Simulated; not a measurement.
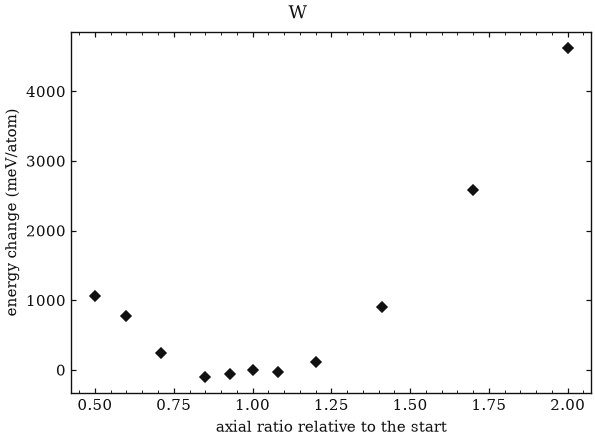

Plotted: energy change against relative axial ratio for W, space group Fm-3m (No. 225).

Starting cell:
```xyz
1
Lattice="0.0000 2.0300 2.0300 2.0300 0.0000 2.0300 2.0300 2.0300 0.0000" Properties=species:S:1:pos:R:3 pbc="T T T"
W     0.0000    0.0000    0.0000
```

Method: deformation of a crystal at fixed volume, lengths along the axis scaled against those across it, fractional coordinates fixed, by plane-wave density functional theory with PAW datasets, free energies less that of the undisturbed cell, pressure positive in compression; scalar-relativistic. Level: r2SCAN, no spin polarisation.

- wave cutoff: 500 eV
- k mesh: 22×22×22
- occupations: Gaussian
- smearing width: 0.15 eV
- k shift: (0, 0, 0) (mesh steps)
- start: as given
- path: trigonal
- axis direction: (0.5774, 0.5774, 0.5774) (Cartesian unit vector)

From this curve and the settings, what does the calculation give for the pressure at the same points?

The pressure goes from 20 GPa at relative axial ratio 0.50 to 126 GPa at 2.00, not monotonically, with a low of −9 GPa at 1.00, and changes sign near 0.76 and 1.21.

| axial ratio relative to the start | pressure (GPa) |
| --- | --- |
| 0.50 | 20 |
| 0.60 | 14 |
| 0.71 | 3 |
| 0.85 | −6 |
| 0.93 | −8 |
| 1.00 | −9 |
| 1.08 | −8 |
| 1.20 | −1 |
| 1.41 | 22 |
| 1.70 | 70 |
| 2.00 | 126 |

Keep in mind: reference crystal is not relaxed.

Cost: 11 of the runs behind this (r2SCAN single point) took 9.8 to 52 s of wall time each (median 48 s), on one thread of AMD EPYC (Zen 3) or Intel Xeon at 2.5 GHz (Skylake/Cascade Lake). Launch command: `dft run input.yaml --threads 1 --pin off --max-ram 2560MiB --backend cpu --events-out ev --progress --plain --runs-dir out`. The hosts were shared, so the times are rough. The program was a development build.
